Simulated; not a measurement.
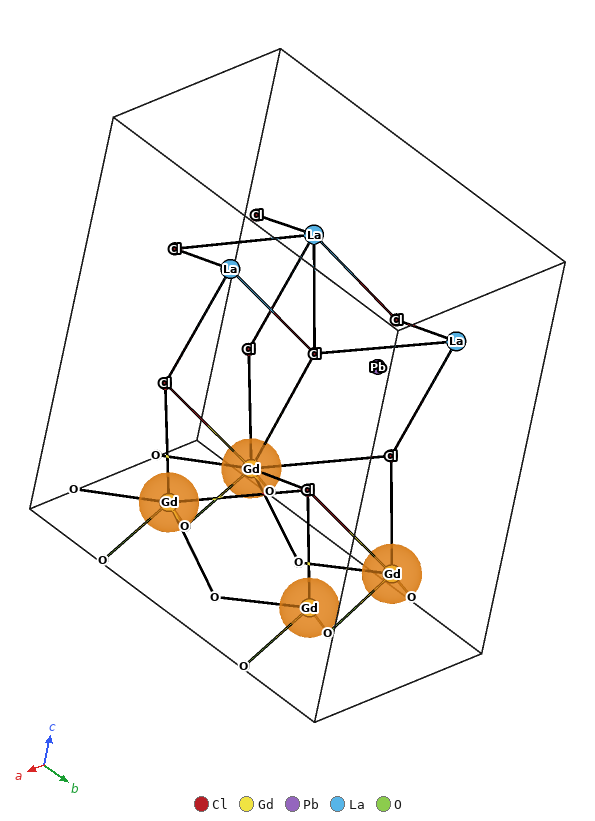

Figure 1: La3Gd4PbCl8O8 (cell with a defect). Isosurface of the magnetisation density (up minus down) at +1.5 e/Å³ (orange), seen slightly off an axis. Sticks mark near contacts.

Hubbard U of 6 eV on Gd f only; spin-polarised.

Computed with DFT PBE+U, scalar-relativistic, plane waves, PAW.

In a PAW calculation such maps are meaningful between the atoms, not at the nuclei.

Question: Describe the spin distribution.

Answer: The spin density sits on Gd: +6.9 μB (×4) in one cell of 24 atoms, with smaller moments on other sites: Cl (up to −0.06 μB), Pb (up to −0.11 μB) and O (up to −0.13 μB): parallel moments (a ferromagnetic arrangement) in this solution. The cell of the calculation (24 atoms) carries 27.0 μB of net spin moment.

Run time: the PBE+U relaxation behind this (24 atoms in its input) took 1.8 min on 8 threads of Arm Neoverse V2, with a peak memory of 3.3 GiB. The host was shared, so the time is rough. The program was a development build.
